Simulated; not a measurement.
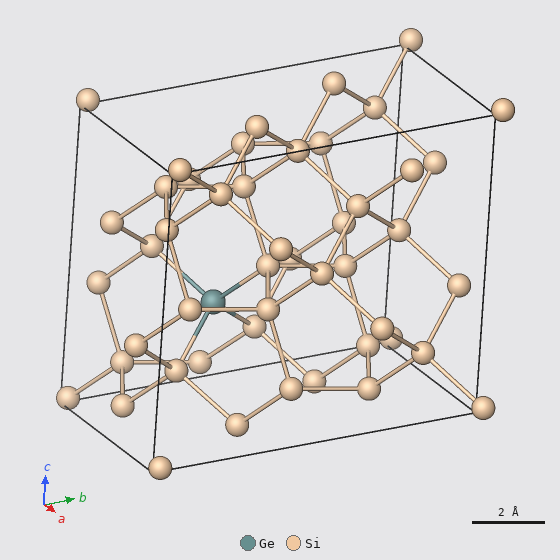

View slightly off an axis, drawn as a ball-and-stick model. Thin lines show the supercell, with boundary atoms drawn in all their periodic places. The host is Si, in a cell of 36 sites, and the cell carries a charge of +1.

What defect is present?

Germanium on a silicon site (a substitutional impurity). It is bonded to four Si in a tetrahedral arrangement at about 2.4 Å.

The calculation used DFT PBE, scalar-relativistic, plane waves, PAW, with a cutoff energy of 420 eV, k-point mesh 2×2×2, Gaussian smearing of 0.02 eV, collinear spins.

Does the defect carry a magnetic moment?

No net moment in this solution; with an odd number of electrons that comes from partly filled bands.

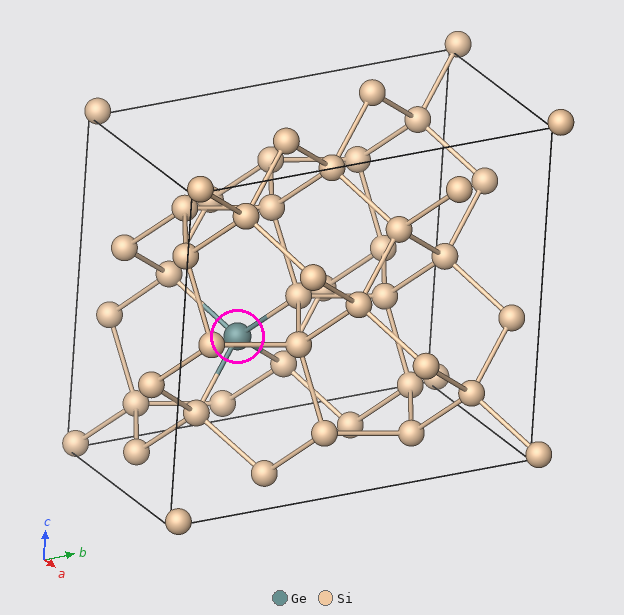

The same cell with a ring at the defect's site.

The atoms were relaxed in the host's cell with DFT PBE, scalar-relativistic, plane waves, PAW.

Time and hardware: the PBE relaxation behind this (36 atoms in its input) needed 3.5 min (wall time) on 4 threads of AMD EPYC 7R43 (Zen 3), with a peak memory of 2.1 GiB. The machine was shared with other jobs. The program was a development build.
